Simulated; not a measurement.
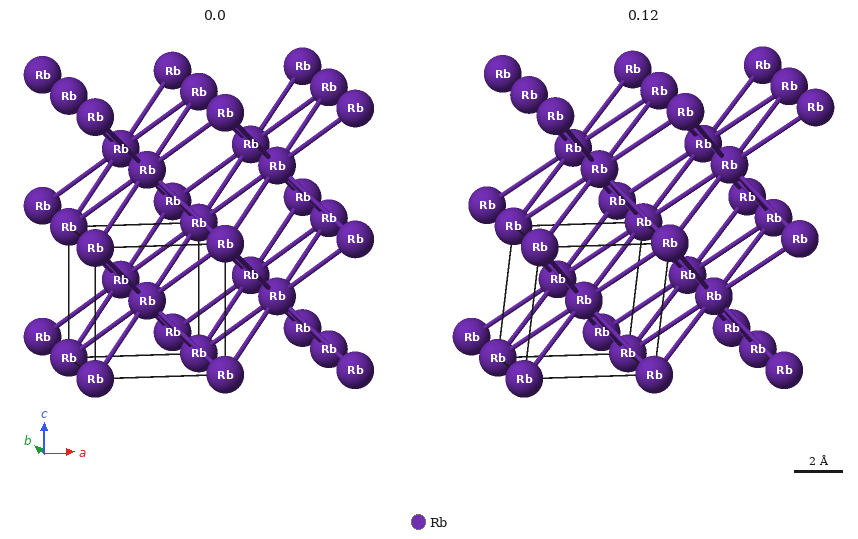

A crystal of Rb (set up in Im-3m), under shear of c along a (cell held, atoms fixed by symmetry), with energies (extrapolated to zero smearing) counted from the relaxed crystal, which is the row at zero. The picture shows the first and the last member. The picture is a ball-and-stick view of the cell of the calculation, repeated 2 × 2 × 2 with one cell outlined, seen slightly off an axis.

Computed with an electronic-structure code: DFT PBEsol, scalar-relativistic, plane waves, PAW. Set-up: plane-wave cutoff 420 eV; k-point mesh 10 × 10 × 10; occupations gaussian; smearing width 0.1 eV; no spin polarisation.

```tsv
strain	energy (meV/atom)	a (Å)	c (Å)
0.0	0.00	5.572	5.572
0.02	0.25	5.572	5.573
0.04	0.98	5.572	5.576
0.06	?	?	?
0.08	3.88	5.572	5.590
0.12	8.62	5.572	5.612
```

Q: Estimate the missing row from the others, and compare with the calculation.

A: A parabola through three neighbouring rows (0.02, 0.04, 0.08) gives, with Lagrange weights, (−0.3333)(0.25) + (1.0000)(0.98) + (0.3333)(3.88) = 2.19 meV/atom. The calculation gives 2.20 meV/atom (a = 5.572 Å, c = 5.582 Å). The estimate is 0.01 meV/atom too low. From the first member to the last: Rb–Rb 4.825 → 5.026 Å, Rb–Rb 4.825 → 4.640 Å.

The whole series:

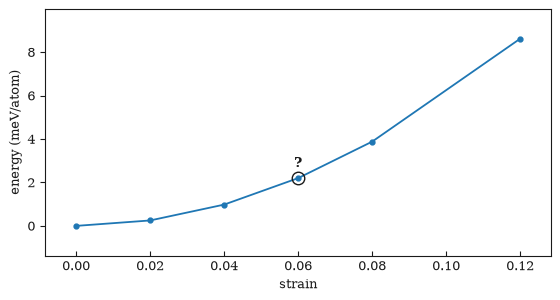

Whether another phase lies lower wasn't checked.

Timing: 6 of the runs behind this (PBEsol single point; inputs of 2 atoms) took 5.3 to 44 s of wall time each (median 32 s), on one thread of Arm Neoverse V1 or Arm Neoverse V2. Launch command: `dft run input.yaml --threads 1 --pin off --max-ram 2560MiB --backend cpu --events-out ev --progress --plain --runs-dir out`. The hosts were shared with other jobs. The program was a development build.
